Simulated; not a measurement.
The input:

```yaml
crystal:
  lattice:
    - [1.2511217832, 0.7223354983, 3.3729344033]
    - [-1.2511217832, 0.7223354983, 3.3729344033]
    - [0.0, -1.4446709966, 3.3729344033]
  atoms:
    - { symbol: "N", position: [0.6672382, 0.6672382, 0.6672382] }
    - { symbol: B, position: [0.0003288, 0.0003288, 0.0003288] }
kpoints:
  mp_grid: { grid: [12, 12, 12] }
  band_path:
    path:
      - [0.0, 0.0, 0.0]
      - [0.5, 0.0, 0.0]
      - [0.5, 0.1972419765, -0.1972419765]
    npoints: 12
scf:
  occupations: { method: fermi_dirac, width: 0.05 }
hamiltonian:
  xc: r2scan
  pseudopotentials: { kind: all_electron, lapw: { basis_error: 0.001 } }
output:
  forces: true
  stress: true
  eigenvalues: true
```

System: BN, space group R3m, 2 atoms in the primitive cell.

r2SCAN, all-electron LAPW, no spin polarisation, no spin-orbit coupling, 12×12×12 k mesh, Fermi-Dirac smearing of 0.05 eV.

Predict the main features of the band structure and density of states. The path is Γ–L–B1.

An insulator. The gap along this path is 5.29 eV, from the valence-band top between L and B1 to the conduction-band bottom between L and B1; the smallest direct gap, between L and B1, is only slightly larger at 5.33 eV. Points of the k mesh off the path narrow it to 4.74 eV. At B1 the lowest conduction band lies only 0.10 eV higher. The top valence band spans 3.0 eV and the lowest conduction band 2.8 eV. The direct gaps are 6.50 eV at L, 6.86 eV at Γ and 5.80 eV at B1. Within the window shown, the tallest peak of the filled states lies 3.0 eV under the valence-band top, at about 0.89 states per eV and cell.

LDA, GGA and most meta-GGA functionals understate gaps. The usual form of BN is layered hexagonal. In reduced coordinates of the cell that was run, L is (0.5, 0, 0) and B1 is (0.5, 0.197, −0.197).

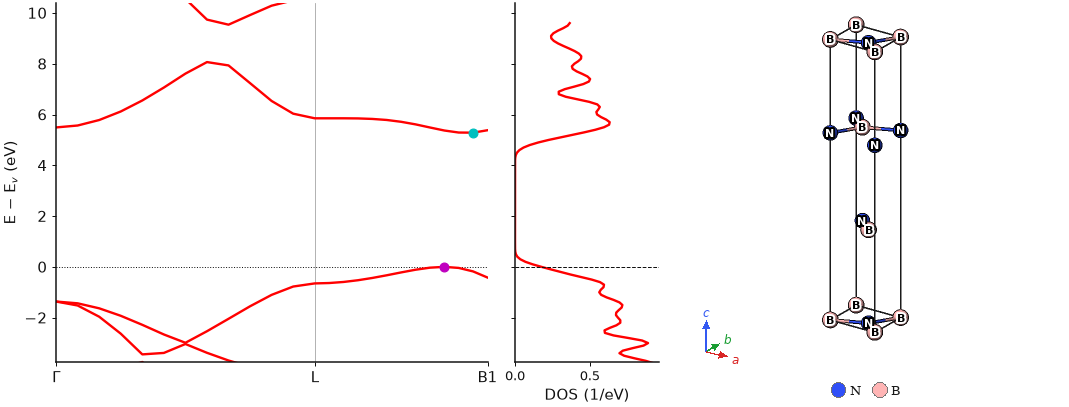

Band structure and density of states, beside the structure. Energies are counted from the top of the valence band. The DOS curve is built from the levels of the k mesh with Gaussians 0.55 eV wide, which also blur the band edges; ripples of that width can come from the mesh.

A run of the r2SCAN band structure behind this (2 atoms in its input) took 41 s on one thread of Arm Neoverse V1. The command was `dft run input.yaml --threads 1 --pin off --max-ram 3072MiB --backend cpu --events-out ev --progress --plain --runs-dir out`. The host was shared, and the program was a development build.
